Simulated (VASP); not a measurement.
# A series of single points on RhSi

System: RhSi (Pnma, 8 atoms in the cell).
Method: Kohn-Sham DFT of a periodic cell, PBE, VASP PAW PBE potentials, recommended, no spin polarisation (VASP 6.6.1).

The 7 runs differ only in the geometry, by an even scaling of the cell at fixed fractional positions. The structure derives from a Materials Project entry.

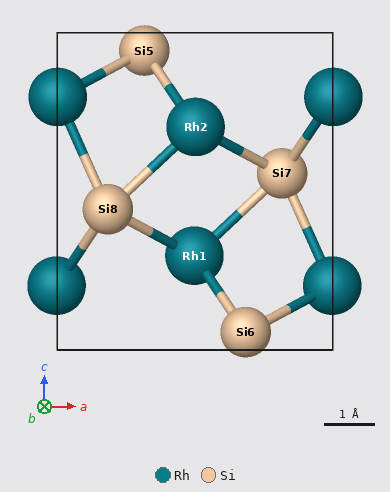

Figure 1. The structure of run 4 (ball-and-stick view of the cell of the calculation, along the b axis; atoms are numbered from 1 in the order of the input).

### INCAR of run 4
```
SYSTEM = SiRh
PREC = Accurate
ENCUT = 520
EDIFF = 1E-7
ISMEAR = -1
SIGMA = 0.05
LREAL = .False.
LASPH = .True.
NELM = 100
ALGO = Normal
ISIF = 2
LWAVE = .False.
LCHARG = .False.
GGA = PE
NBANDS = 48
```

### KPOINTS of run 4
```
regular mesh
0
Gamma
  5 9 4
  0 0 0
```

### POSCAR of run 4
```
SiRh
1.0
    5.5485276700      0.0000000000      0.0000000000
    0.0000000000      3.0880114400      0.0000000000
    0.0000000000      0.0000000000      6.3882039800
Rh Si
4 4
Direct
    0.4978963600      0.7500000000      0.2972490500
    0.5021036400      0.2500000000      0.7027509500
    0.9978963600      0.7500000000      0.2027509500
    0.0021036400      0.2500000000      0.7972490500
    0.3161150600      0.7500000000      0.9435700500
    0.6838849400      0.2500000000      0.0564299500
    0.8161150600      0.7500000000      0.5564299500
    0.1838849400      0.2500000000      0.4435700500
```

Command:
```bash
cat potpaw_PBE.64/Rh_pv/POTCAR potpaw_PBE.64/Si/POTCAR > POTCAR
mpirun -np 1 vasp_std > vasp.out
```

Run 6 has the same physical settings and fractional positions; its lattice vectors (Å) are:
```
   5.621543    0.000000    0.000000
   0.000000    3.128648    0.000000
   0.000000    0.000000    6.472269
```

### Results, with one run withheld

```csv
run,volume per atom (Å³),"free energy per atom, from the lowest run given (meV)",pressure (GPa)
1,12.861,61.48,20.01
2,13.135,32.46,13.96
3,13.408,13.21,8.55
4,13.682,2.71,3.72
5,13.956,0.00,−0.59
6,14.229,?,?
7,14.503,14.74,−7.88
```

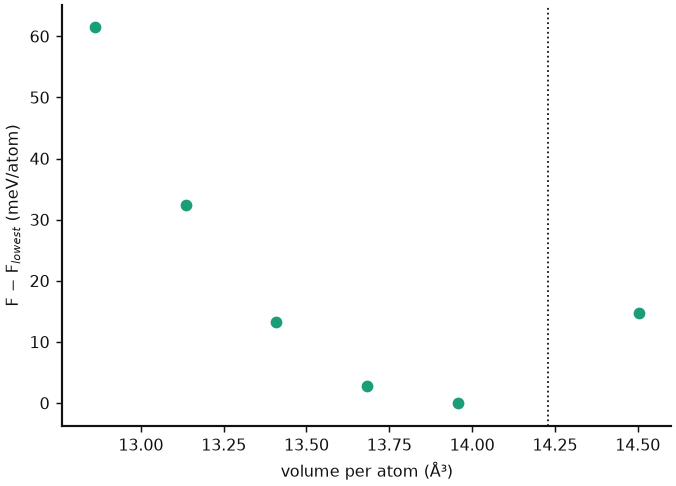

Figure 2. Free energy per atom of the runs given; the dotted line marks run 6.

What should run 6 give?

A cubic polynomial in V^(−2/3) (the Birch–Murnaghan form), fitted to the 6 runs given, misses them by at most 0.03 meV per atom. With x = V^(−2/3) − 0.17574 Å⁻², it reads F = 5.8887 + 4074.4 x + 7.0112e+05 x² + 1.4119e+06 x³ (meV per atom). At run 6 it gives 4.24 meV per atom, and the run itself gives 4.26. The slope of the fit gives a pressure −dF/dV of −4.38 GPa there, and the run prints −4.44 GPa. The two needn't agree exactly: the fit is approximate, and the printed stress carries an error of its own. The fit has its minimum at 13.920 Å³ per atom, where V d²F/dV² gives 210 GPa. Cell shape and fractional positions are held, so this is the stiffness under even scaling; the relaxed bulk modulus wasn't computed.

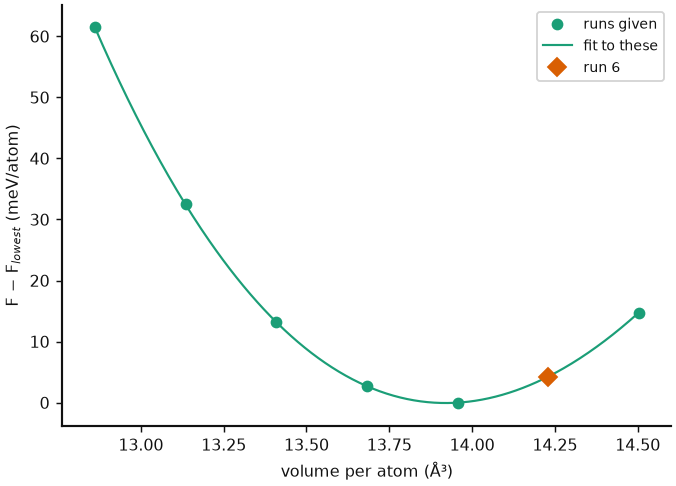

Figure 3. The fit and the withheld run.

### OSZICAR and lines of OUTCAR (run 6)
```
N       E                     dE             d eps       ncg     rms          rms(c)
DAV:   1     0.802145961050E+03    0.80215E+03   -0.43809E+04  4552   0.164E+03
DAV:   2    -0.245697951858E+02   -0.82672E+03   -0.79699E+03  4616   0.481E+02
DAV:   3    -0.589993473788E+02   -0.34430E+02   -0.33461E+02  5184   0.968E+01
DAV:   4    -0.595739706794E+02   -0.57462E+00   -0.57352E+00  4856   0.123E+01
DAV:   5    -0.595832586602E+02   -0.92880E-02   -0.92866E-02  5136   0.159E+00    0.227E+01
DAV:   6    -0.579052101324E+02    0.16780E+01   -0.16898E+01  4728   0.258E+01    0.693E+00
DAV:   7    -0.573395148132E+02    0.56570E+00   -0.34722E+00  4648   0.122E+01    0.595E+00
DAV:   8    -0.572469715118E+02    0.92543E-01   -0.28133E-01  4928   0.311E+00    0.945E-01
DAV:   9    -0.572445185252E+02    0.24530E-02   -0.13903E-02  4800   0.633E-01    0.494E-01
DAV:  10    -0.572446633886E+02   -0.14486E-03   -0.25086E-03  4824   0.331E-01    0.104E-01
DAV:  11    -0.572444565936E+02    0.20679E-03   -0.79252E-04  4824   0.192E-01    0.232E-02
DAV:  12    -0.572444536946E+02    0.28991E-05   -0.26053E-05  4928   0.257E-02    0.144E-02
DAV:  13    -0.572444511018E+02    0.25927E-05   -0.27482E-06  4448   0.784E-03    0.560E-03
DAV:  14    -0.572444505053E+02    0.59651E-06   -0.22279E-07  3648   0.231E-03    0.519E-04
DAV:  15    -0.572444505521E+02   -0.46772E-07   -0.35809E-08  2504   0.109E-03
   1 F= -.57244451E+02 E0= -.57236587E+02  d E =-.157265E-01
[... from OUTCAR:]
  free energy    TOTEN  =       -57.24445055 eV
  energy without entropy =      -57.22872403  energy(sigma->0) =      -57.23658729
 E-fermi :  10.4759     XC(G=0): -12.4221     alpha+bet :-17.5037
  free  energy   TOTEN  =       -57.2444505521 eV
  energy  without entropy=      -57.2287240321  energy(sigma->0) =      -57.23658729
```

Run times: 6 timed runs behind this (PBE equation of state; inputs of 8 atoms) needed 2 to 2.2 min of wall time each (median 2.1 min), on one MPI rank of AMD EPYC 9R45 (Zen 5). The hosts were shared with other jobs.
